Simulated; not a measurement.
**SiO₂: one change and its effect**

System: SiO₂ (6 atoms in the cell).
Method of the first run: DFT, PBE, all-electron datasets made for the crystal, no spin polarisation.

The structure derives from an entry of the Crystallography Open Database. Text and figures count atoms from 1; the logs count them from 0 in places.

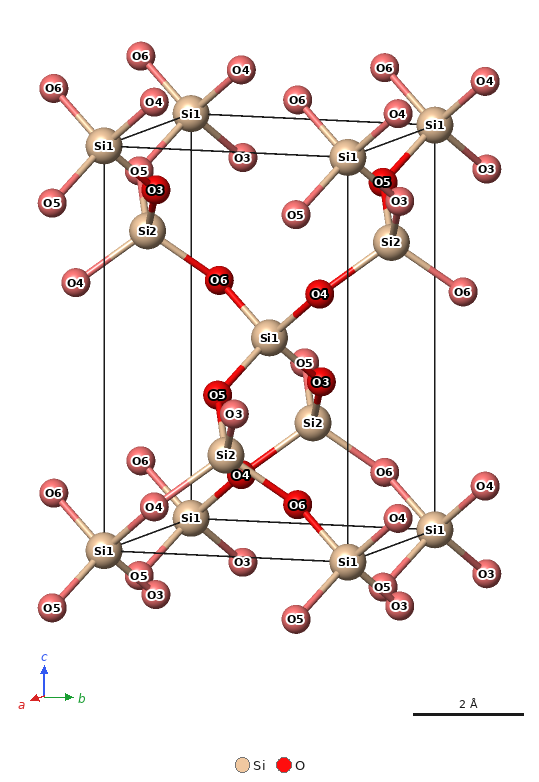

Figure 1. The structure as given in the input (ball-and-stick view of the cell 2 times as large as that of the calculation, set on its symmetry axes, seen slightly off an axis; neighbours outside the cell are drawn fainter; atoms are numbered from 1 in the order of the input).

Input file, the first run:
```yaml
crystal:
  lattice:
    - [-2.37405, 2.37405, 3.744]
    - [2.37405, -2.37405, 3.744]
    - [2.37405, 2.37405, -3.744]
  atoms:
    - { symbol: Si, position: [0.0, 0.0, 0.0] }
    - { symbol: Si, position: [0.75, 0.25, 0.5] }
    - { symbol: O, position: [0.99838, 0.625, 0.87338] }
    - { symbol: O, position: [0.375, 0.24838, 0.37338] }
    - { symbol: O, position: [0.75162, 0.125, 0.12662] }
    - { symbol: O, position: [0.875, 0.00162, 0.62662] }
kpoints:
  mp_grid: { grid: [7, 7, 7] }
  band_path:
    path:
      - [0.0, 0.0, 0.0]
      - [0.0, 0.0, 0.5]
      - [0.25, 0.25, 0.25]
      - [0.0, 0.5, 0.0]
      - [0.0, 0.0, 0.0]
      - [0.5, 0.5, -0.5]
      - [0.350518975, 0.649481025, -0.350518975]
      - [-0.350518975, 0.350518975, 0.350518975]
      - [0.0, 0.0, 0.0]
    npoints: 8
scf:
  occupations: { method: tetrahedron }
hamiltonian:
  xc: pbe
  pseudopotentials: { kind: all_electron, datasets: crystal }
output:
  forces: true
  stress: true
  eigenvalues: true
  efg: { contact_densities: true }
```

Command:
```bash
dft run input.yaml --threads 2 --pin off --max-ram 6144MiB --backend cpu --events-out ev --progress --plain --runs-dir out
```

Hardware: 2 threads of Arm Neoverse V1, 24 GiB of memory available, shared host.

Output, shortened to warnings, some set-up lines, iterations and results (the first run):
```
Warning: output.forces, output.stress, relax.cell or npt_langevin: where a Kohn–Sham band that disperses or a degenerate level is filled in part under the method tetrahedron, the forces or the stress that this run publishes need not agree with its energy (scf.occupations.method in the input reference, under Limitations); prefer a smearing scheme for the forces or the stress
Basis set: ecut = 540 eV, 2399 PW (Γ), exchange–correlation on 90×90×90 points (8 copies of the dense FFT grid, shifted against one another)
Symmetry: 8 space group operations
k-points: 40 of 343 (time reversal used)
Initial density: superposition of atomic densities (neutral atoms: chi_scale 0, normalization atom)
[...]
SCF iter   1: F=—  HF=-23990.700725 eV  |F-HF|=—  |Δ(HF+E_count)|=         —  Δρ=1.69e-1  dr2=2.07e1  ethr=6.70e-2  ⟨swp⟩=2.0  Hψ=5519  notcnv=0
SCF iter   2: F=—  HF=-23985.438646 eV  |F-HF|=—  |Δ(HF+E_count)|=    5.26e0  Δρ=8.07e-2  dr2=2.40e0  ethr=6.48e-2  ⟨swp⟩=3.0  Hψ=2631  notcnv=0
SCF iter   3: F=—  HF=-23984.788929 eV  |F-HF|=—  |Δ(HF+E_count)|=   6.50e-1  Δρ=2.10e-2  dr2=1.75e-1  ethr=5.48e-4  ⟨swp⟩=2.1  Hψ=4316  notcnv=0  defer=1
SCF iter   4: F=—  HF=-23984.814511 eV  |F-HF|=—  |Δ(HF+E_count)|=   2.56e-2  Δρ=1.73e-3  dr2=2.26e-3  ethr=5.47e-4  ⟨swp⟩=3.0  Hψ=2056  notcnv=0
SCF iter   5: F=—  HF=-23984.816101 eV  |F-HF|=—  |Δ(HF+E_count)|=   1.59e-3  Δρ=4.39e-4  dr2=1.27e-4  ethr=7.05e-6  ⟨swp⟩=4.1  Hψ=2829  notcnv=0  defer=1
SCF iter   6: F=—  HF=-23984.816106 eV  |F-HF|=—  |Δ(HF+E_count)|=   4.44e-6  Δρ=1.55e-4  dr2=7.81e-6  ethr=3.96e-7  ⟨swp⟩=3.3  Hψ=2716  notcnv=0  defer=3
SCF iter   7: F=—  HF=-23984.816117 eV  |F-HF|=—  |Δ(HF+E_count)|=   1.13e-5  Δρ=1.96e-5  dr2=2.22e-7  ethr=2.44e-8  ⟨swp⟩=4.0  Hψ=2824  notcnv=0  defer=2
SCF iter   8: F=-23984.816117 eV  HF=-23984.816117 eV  |F-HF|=2.78e-8  |Δ(HF+E_count)|=   1.36e-7  Δρ=8.16e-6  dr2=3.72e-8  ethr=6.94e-10  ⟨swp⟩=4.5  Hψ=3070  notcnv=0  …
SCF 1 converged in 8 iterations: F = -23984.816113 eV  dr2 = 3.72e-8
  Residual-converged pass: ⟨swp⟩=3.2  Hψ=2328  notcnv=0  max |occ|·‖R‖ = 6.6e-6 eV (tolerance 6.7e-6 eV)  dr2=4.09e-8  dr2_onsite=2.28e-8  max |Δocc| = 0.0e0
NSCF: frozen V_eff on 65 k-points
SCF converged after 8 iterations
Stability not checked: this state was not tested for a lower state beside it, because cold or Methfessel-Paxton smearing, or corrected tetrahedra, fill the levels in a way that the test cannot read (fill_not_monotonic; see scf.lower_state_search)
Free energy (F): -23984.816113 eV
Harris-Foulkes:  -23984.816113 eV  (|F-HF|=2.78e-8)
Internal energy: -23984.816113 eV  (E = F + TS)
E sigma→0 (E₀):  -23984.816113 eV
Past the cutoff: the bands carry plane waves up to 1.75 times it, of which those up to 1.5 times it add -0.000116 eV an atom, each by itself; the spheres take 0.000132 eV an atom off the energy for waves past 1.75 times it
By the cutoff:   a pressure is off by up to 0.006 GPa (1.2 times the spheres' own share and the shells' term, over an atom's volume, and 0.004 GPa: a bound that held against runs at twice the plane waves)
Past the cutoffs: a stress includes 0.0040 GPa for waves and charges beyond them, in addition to the slope of what the spheres take
In the spheres:  the bands' charges fall short by 1.5e-7 e at most (sound up to 1e-3), those of shells solved beside the bands by 1.8e-7 e (sound up to 5e-4)
Fermi energy:    1.783774 eV
--- Per-component energies (eV) ---
  E_band       = -151.436319
  E_kinetic    = 771.025063
  E_local      = -6959.511996  (includes V_loc(G=0)·N_el)
  E_nonlocal   = -63.869489
  E_hartree    = 3068.361878
  E_xc         = -409.305414
  E_vxc        = -506.523299  (∫ρ·V_xc dr)
  E_paw        = -26386.721082  (= ΣΔE_a)
  E_vpaw       = -7949.818861  (= ΣTr[D̂ρ^β])
  E_ewald      = -2425.343212
  E_smearing   = -0.000000  (= −TS)
  E_closure    = 8420.548138  (closes the sum)
  Σ components = -23984.816113   (vs F -23984.816113, Δ=0.00e0)
  The terms above E_closure are by the made datasets' own strengths, without shells solved beside the bands.
--- Forces (eV/Å), atoms counted from 1 ---
  atom   1  Si     0.00000000    -0.00000000    -0.00000000
  atom   2  Si     0.00000000     0.00000000    -0.00000000
  atom   3  O      0.00000000     0.13055403    -0.00000000
  atom   4  O      0.13055403    -0.00000000    -0.00000000
  atom   5  O     -0.00000000    -0.13055403     0.00000000
  atom   6  O     -0.13055403     0.00000000    -0.00000000
  max |Σ_I F_I| component: 5.46e-17 eV/Å
--- Stress (GPa, compression-positive) ---
        4.168028      -0.000000       0.000000
        0.000000       4.168028       0.000000
        0.000000       0.000000       2.199468
  P = ⅓ Tr σ = 3.5118 GPa (35.118 kbar)
[...]
```

The input of the second run differs as follows (lines with − go, lines with + come):
```diff
-  occupations: { method: tetrahedron }
+  occupations: { method: fermi_dirac, width: 0.03 }
```

How does the second run compare with the first run?

The energy doesn't change within 0.01 meV per atom. The number of SCF iterations is the same.

Output, shortened to warnings, some set-up lines, iterations and results (the second run):
```
Basis set: ecut = 540 eV, 2399 PW (Γ), exchange–correlation on 90×90×90 points (8 copies of the dense FFT grid, shifted against one another)
Symmetry: 8 space group operations
k-points: 40 of 343 (time reversal used)
Initial density: superposition of atomic densities (neutral atoms: chi_scale 0, normalization atom)
[...]
SCF iter   1: F=—  HF=-23990.700468 eV  |F-HF|=—  |Δ(HF+E_count)|=         —  Δρ=1.69e-1  dr2=2.07e1  ethr=6.71e-2  ⟨swp⟩=2.0  Hψ=5129  notcnv=0
SCF iter   2: F=—  HF=-23985.440269 eV  |F-HF|=—  |Δ(HF+E_count)|=    5.26e0  Δρ=8.07e-2  dr2=2.41e0  ethr=6.48e-2  ⟨swp⟩=3.9  Hψ=2613  notcnv=0  defer=1
SCF iter   3: F=—  HF=-23984.789482 eV  |F-HF|=—  |Δ(HF+E_count)|=   6.51e-1  Δρ=2.10e-2  dr2=1.75e-1  ethr=5.57e-4  ⟨swp⟩=3.1  Hψ=4220  notcnv=0  defer=12
SCF iter   4: F=—  HF=-23984.814547 eV  |F-HF|=—  |Δ(HF+E_count)|=   2.51e-2  Δρ=1.71e-3  dr2=2.29e-3  ethr=5.48e-4  ⟨swp⟩=4.1  Hψ=2023  notcnv=0  defer=9
SCF iter   5: F=—  HF=-23984.816116 eV  |F-HF|=—  |Δ(HF+E_count)|=   1.57e-3  Δρ=5.14e-4  dr2=1.79e-4  ethr=7.16e-6  ⟨swp⟩=4.5  Hψ=2529  notcnv=0  defer=29
SCF iter   6: F=—  HF=-23984.816105 eV  |F-HF|=—  |Δ(HF+E_count)|=   1.08e-5  Δρ=1.80e-4  dr2=1.19e-5  ethr=5.60e-7  ⟨swp⟩=3.2  Hψ=2047  notcnv=0  defer=8
SCF iter   7: F=—  HF=-23984.816117 eV  |F-HF|=—  |Δ(HF+E_count)|=   1.19e-5  Δρ=2.33e-5  dr2=3.24e-7  ethr=3.73e-8  ⟨swp⟩=3.1  Hψ=2124  notcnv=0  defer=4
SCF iter   8: F=-23984.816117 eV  HF=-23984.816117 eV  |F-HF|=3.93e-8  |Δ(HF+E_count)|=   1.47e-7  Δρ=9.22e-6  dr2=5.23e-8  ethr=1.01e-9  ⟨swp⟩=3.1  Hψ=2178  notcnv=0  defer=4
SCF 1 converged in 8 iterations: F = -23984.816113 eV  dr2 = 5.23e-8
  Residual-converged pass: ⟨swp⟩=4.0  Hψ=2391  notcnv=0  max |occ|·‖R‖ = 6.6e-6 eV (tolerance 6.7e-6 eV)  dr2=5.86e-8  dr2_onsite=2.95e-8  max |Δocc| = 0.0e0
NSCF: frozen V_eff on 65 k-points
SCF converged after 8 iterations
Free energy (F): -23984.816113 eV
Harris-Foulkes:  -23984.816113 eV  (|F-HF|=3.93e-8)
Internal energy: -23984.816113 eV  (E = F + TS)
E sigma→0 (E₀):  -23984.816113 eV
Past the cutoff: the bands carry plane waves up to 1.75 times it, of which those up to 1.5 times it add -0.000116 eV an atom, each by itself; the spheres take 0.000132 eV an atom off the energy for waves past 1.75 times it
By the cutoff:   a pressure is off by up to 0.006 GPa (1.2 times the spheres' own share and the shells' term, over an atom's volume, and 0.004 GPa: a bound that held against runs at twice the plane waves)
Past the cutoffs: a stress includes 0.0040 GPa for waves and charges beyond them, in addition to the slope of what the spheres take
In the spheres:  the bands' charges fall short by 1.5e-7 e at most (sound up to 1e-3), those of shells solved beside the bands by 1.8e-7 e (sound up to 5e-4)
Fermi energy:    4.853949 eV
--- Per-component energies (eV) ---
  E_band       = -151.436873
  E_kinetic    = 771.025043
  E_local      = -6959.512645  (includes V_loc(G=0)·N_el)
  E_nonlocal   = -63.869391
  E_hartree    = 3068.362435
  E_xc         = -409.305425
  E_vxc        = -506.523315  (∫ρ·V_xc dr)
  E_paw        = -26386.722878  (= ΣΔE_a)
  E_vpaw       = -7949.819162  (= ΣTr[D̂ρ^β])
  E_ewald      = -2425.343212
  E_smearing   = -0.000000  (= −TS)
  E_closure    = 8420.549961  (closes the sum)
  Σ components = -23984.816113   (vs F -23984.816113, Δ=3.64e-12)
  The terms above E_closure are by the made datasets' own strengths, without shells solved beside the bands.
--- Forces (eV/Å), atoms counted from 1 ---
  atom   1  Si     0.00000000    -0.00000000     0.00000000
  atom   2  Si     0.00000000     0.00000000     0.00000000
  atom   3  O     -0.00000000     0.13054120     0.00000000
  atom   4  O      0.13054120     0.00000000     0.00000000
  atom   5  O      0.00000000    -0.13054120    -0.00000000
  atom   6  O     -0.13054120     0.00000000     0.00000000
  max |Σ_I F_I| component: 7.20e-17 eV/Å
--- Stress (GPa, compression-positive) ---
        4.167893      -0.000000       0.000000
       -0.000000       4.167893       0.000000
        0.000000       0.000000       2.199350
  P = ⅓ Tr σ = 3.5117 GPa (35.117 kbar)
  It holds what live shells' own plane waves past their cutoff add
--- PAW observables at the nuclei: V_zz in 10²¹ V/m², potentials from the cell's mean, atoms counted from 1 ---
  atom   1  Si V_zz =    -0.614685   η = 0.0000   by run symmetry: allowed
[...]
```

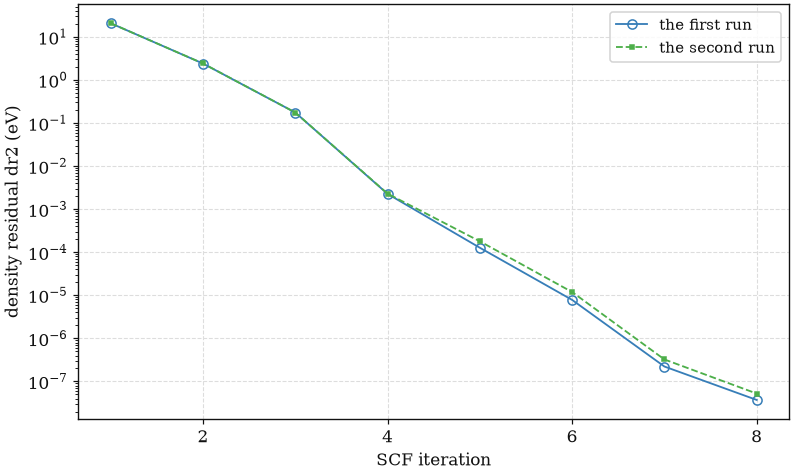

Figure 2. Convergence of the two runs: density residual dr2 against the SCF iteration. The first run takes 8 iterations in all, and the second run takes 8.

The two runs side by side:

| quantity | the first run | the second run |
| --- | --- | --- |
| outcome | converged | converged |
| free energy per atom (eV) | −3997.4694 | −3997.4694 |
| gap on the mesh (eV) | 6.05 | 6.05 |
| pressure (GPa) | 3.51 | 3.51 |
| largest force (eV/Å) | 0.131 | 0.131 |
| SCF iterations | 8 | 8 |
| irreducible k-points | 40 | 40 |
| plane waves at Γ | 2399 | 2399 |
| wall time (shared host) | 65 s | 65 s |
